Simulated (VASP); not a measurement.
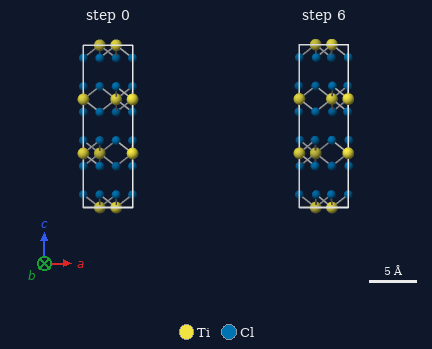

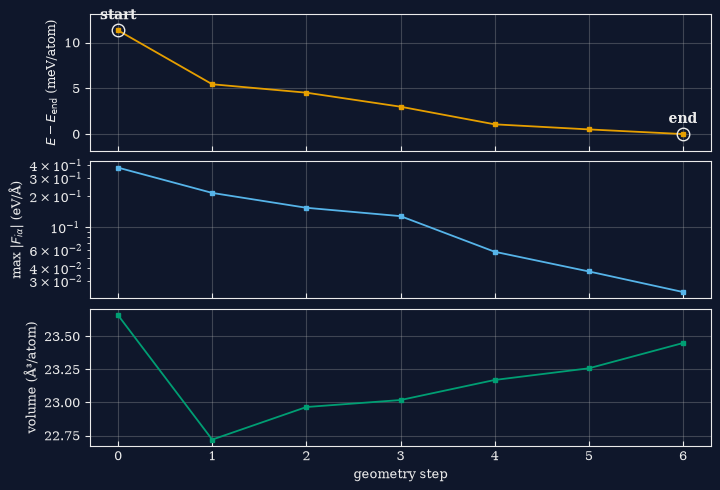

First and last geometry of a relaxation of crystalline TiCl₃ (set up in R-3), with the history of the run. Style: ball-and-stick. Shown: the conventional cell (3 times the calculation's cell), along the b axis. Lengths and directions refer to the drawn axes.

The run lets cell and atoms move.

Computed with Kohn-Sham DFT of a periodic cell, PBE with D3(BJ), DFT+U, VASP PAW PBE potentials, recommended in VASP.

Input
```
ALGO = Fast
EDIFF = 1E-7
EDIFFG = -0.01
ENCUT = 600
GGA = PE
IBRION = 2
ISIF = 3
ISMEAR = -1
ISPIN = 2
IVDW = 12
LASPH = True
LCHARG = False
LDAU = True
LDAUJ = 0 0
LDAUL = 2 -1
LDAUPRINT = 1
LDAUTYPE = 2
LDAUU = 2 0
LMAXMIX = 4
LORBIT = 11
LREAL = False
LWAVE = False
MAGMOM = 1 -1 0 0 0 0 0 0
NELM = 150
NSW = 40
PREC = Accurate
SIGMA = 0.05
```

Run as
```bash
cat potpaw_PBE.64/Ti_sv/POTCAR potpaw_PBE.64/Cl/POTCAR > POTCAR
mpirun -np 1 vasp_std > vasp.out
```

**Did the run converge, and what did it change?**

The run was cut off at its time limit before the relaxation converged, so the last structure is only a point on the way. After 6 geometry steps the energy has fallen by 11.3 meV per atom. The largest force component goes from 0.38 to 0.024 eV/Å. Pressure: −1.88 GPa at the start and 0.14 GPa at the end. The largest moves relative to the cell, 0.072 Å, are those of Cl atoms. By element the largest moves are Cl 0.072 Å, Ti 0.001 Å. Cell: a = b 6.121 → 6.082 Å (−0.6 %), c 17.500 → 17.567 Å (+0.4 %). Volume −0.9 %. Among the contacts that change: Cl–Ti 2.464 → 2.431 Å. Bond angles that change, for instance: Cl–Ti–Cl 88.4° → 91.7°, Cl–Ti–Cl 180.0° → 177.1°. The space group stays R-3 (No. 148).

Cost: the PBE+D3(BJ)+U cell relaxation behind this (8 atoms in its input) was stopped at its time limit after 3.3 h of wall time on one MPI rank of AMD EPYC 7R43 (Zen 3). The host was shared, so the time is rough.
